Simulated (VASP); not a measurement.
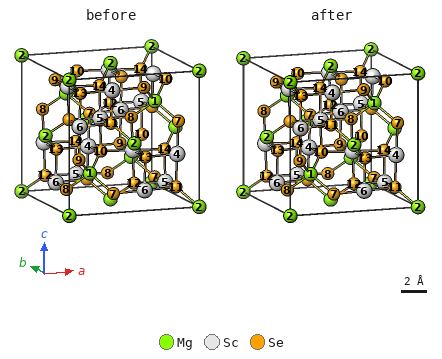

The structure of solid MgSc₂Se₄ (set up in Fd-3m) before (left) and after (right) a relaxation, at one scale.

The picture is a ball-and-stick view of the conventional cell (4 times the calculation's cell), seen slightly off an axis. Lengths and directions refer to the drawn axes.

The run lets cell and atoms move.

Theory: Kohn-Sham DFT of a periodic cell, LDA, VASP PAW LDA potentials, recommended in VASP 6.6.1.

Input file:
```
PREC = Accurate ; ENCUT = 600
EDIFF = 1E-6 ; ISMEAR = 0
SIGMA = 0.03 ; LREAL = False
LASPH = True ; NELM = 80
ALGO = Normal ; ISIF = 3
LWAVE = False ; LCHARG = False
GGA = CA ; IBRION = 2
NSW = 90 ; EDIFFG = -0.01
KPAR = 4
```

Launched with:
```bash
cat potpaw_LDA.64/Mg/POTCAR potpaw_LDA.64/Sc_sv/POTCAR potpaw_LDA.64/Se/POTCAR > POTCAR
mpirun -np 4 vasp_std > vasp.out
```

Question: What changed between the two?

Answer: The largest moves relative to the cell, 0.006 Å, are those of Se atoms. Mg and Sc stay in place. Cell: a = b = c 11.182 → 10.982 Å (−1.8 %). Volume −5.3 %. Among the contacts that change: Sc–Se 2.716 → 2.664 Å, Mg–Se 2.563 → 2.523 Å. The space group stays Fd-3m (No. 227). The energy falls by 16.2 meV per atom in 5 geometry steps. The largest force component goes from 0.16 to 0.0046 eV/Å. The pressure goes from −3.59 to −0.06 GPa.

Timing: the LDA cell relaxation behind this (14 atoms in its input) needed 3.3 min of wall time on 4 MPI ranks of Intel Xeon 6975P-C (Granite Rapids). The host was shared, so the time is rough.
